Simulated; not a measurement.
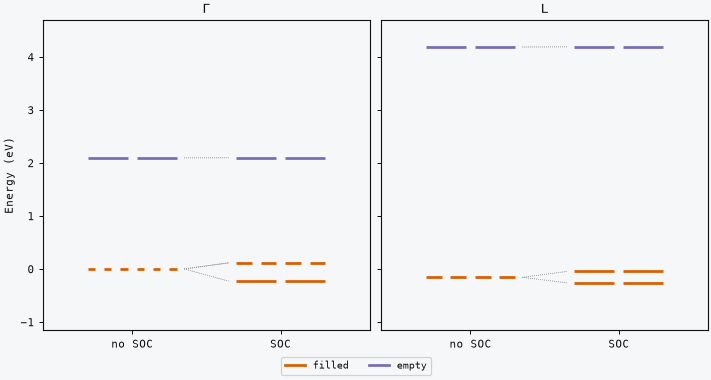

Levels at Γ and L, each bar one state with spin counted. Zero is the valence top without spin-orbit coupling, and the two sets are aligned on the mean of the six top valence states at Γ.

System: antifluorite-type Na₂Se, space group Fm-3m, 3 atoms in the primitive cell, relaxed with r2SCAN; cubic a = 6.782 Å. Run without spin-orbit coupling: PBE, built-in PAW set, 6×6×6 k mesh, 420 eV cutoff, Fermi-Dirac smearing of 0.02 eV. Run with it: PBE, built-in PAW set, 6×6×6 k mesh, 420 eV cutoff, fixed occupations. Neither carries moments.

**How does spin-orbit coupling split the valence top at Γ?**

The threefold valence top at Γ (six states with spin) splits into a fourfold level on top and a twofold one 0.35 eV below it, the split-off level.

**What happens to the direct gaps?**

The vertical gap goes from 2.09 to 1.98 eV at Γ and from 4.34 to 4.24 eV at L. A third of the splitting is 0.12 eV, which accounts for the change at Γ: the fourfold level rises by about that much.

**And the smallest gap over all k points computed?**

It narrows from 2.09 eV (valence top at Γ, conduction bottom at Γ) to 1.98 eV.

LDA, GGA and most meta-GGA functionals understate gaps.

Time and hardware: of two timed runs behind this (inputs of 3 atoms), the shorter took 3.8 s of wall time and the longer 14 s, on 2 threads (processor not recorded). Of these: PBE band structure, 3.8 s. Launch command: `dft run input.yaml --threads 2 --pin off --max-ram 2211MiB --backend cpu --events-out ev --progress --plain --runs-dir out`. The program was a development build.
